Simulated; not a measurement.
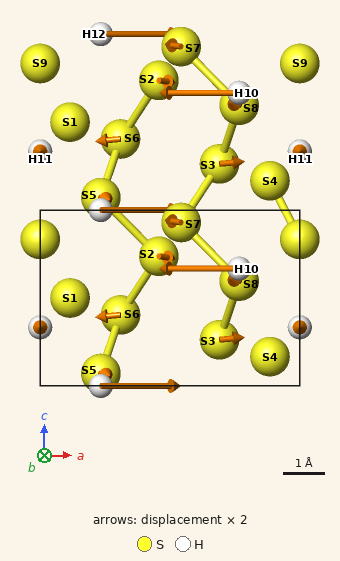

A relaxation of crystalline HS3 (set up in P3_221) (coarse preliminary run). The starting structure is drawn; orange arrows show the displacements (the part carried along by the change of the cell is left out), 2 times their true length.

A ball-and-stick model of the cell of the calculation, repeated 1 × 1 × 2 with one cell outlined, seen along the b axis.

Case: 3 H put on empty site 1 of 1 host cells, relaxed.

Computed with DFT PBE+D3(BJ), scalar-relativistic, plane waves, PAW. Settings: plane-wave cutoff 420 eV; k-point mesh 3 × 3 × 4; occupations gaussian; smearing width 0.1 eV; no spin polarisation; cell and atoms relaxed; force threshold 0.0325 eV/Å; at most 70 steps.

> What happened in the run?

Over 9 accepted moves (11 points after the start) the energy falls by 2.154 eV per cell of the calculation. The largest force component goes from 1.1 to 0.01 eV/Å. The pressure goes from −0.18 to 0.02 GPa. The line search rejected the trial step at point 9 of the run, counted from 0. The SCF was repeated once at an unchanged geometry on a basis and grid sized afresh for the cell, which shifted the energy by 2.2 meV per cell of the calculation at most. The largest moves relative to the cell, 1.16 Å, are those of H10, H11 and H12. H10 goes along −a. By element the largest moves are H 1.16 Å, S 0.33 Å. Cell: a = b 7.464 → 7.215 Å (−3.3 %), c 4.379 → 4.409 Å (+0.7 %). Volume −5.9 %. Among the contacts that change: S2–H10 2.331 → 1.640 Å, S2–S5 2.071 → 2.244 Å, S1–S4 2.083 → 2.105 Å. New near contacts form: S2–H10 (2.33 → 1.64 Å), S3–H11 (2.33 → 1.64 Å), S5–H12 (2.33 → 1.64 Å), S6–H11 (2.33 → 1.64 Å). Among the angles between lasting bonds that change: S5–S2–S6 104.2° → 98.3°. The space group stays P3_221 (No. 154). Cost: 52 s on 2 threads of Arm Neoverse V1, on a shared host, peak memory 0.44 GiB.
